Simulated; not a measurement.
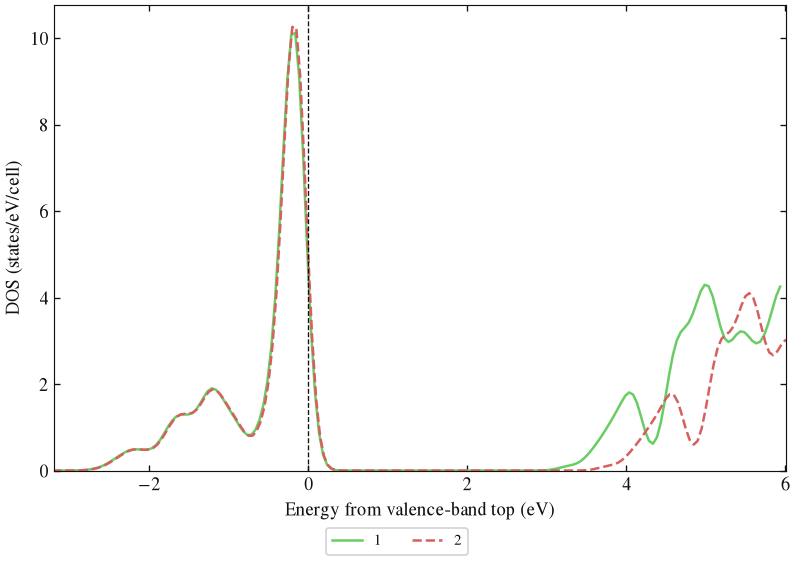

Total densities of states of RbCaH3, space group P4/mmm (No. 123), 5 atoms in the cell, epitaxial (xy) strain +2.6%, by two methods on the same cell. The curves are built from the levels of the k mesh with Gaussians 0.3 eV wide, which also blur the band edges. Each is counted from its own valence-band top.

Question: Which curve is which? The methods: PBE, r2SCAN.

Answer: 1 is PBE; 2 is r2SCAN. PBE gives a gap of 3.27 eV and r2SCAN gives a gap of 3.77 eV.

Settings. PBE: DFT, PBE, plane waves, PAW, no spin polarisation, 6×6×6 k mesh, 420 eV cutoff, Fermi-Dirac smearing of 0.02 eV. r2SCAN: DFT, r2SCAN, plane waves, PAW, no spin polarisation, 6×6×6 k mesh, 500 eV cutoff.

Time and hardware: of two timed runs behind this (inputs of 5 atoms), the shorter took 1.4 s of wall time and the longer 3.6 s, on 4 threads of Arm Neoverse V1. The hosts were shared, and the program was a development build.
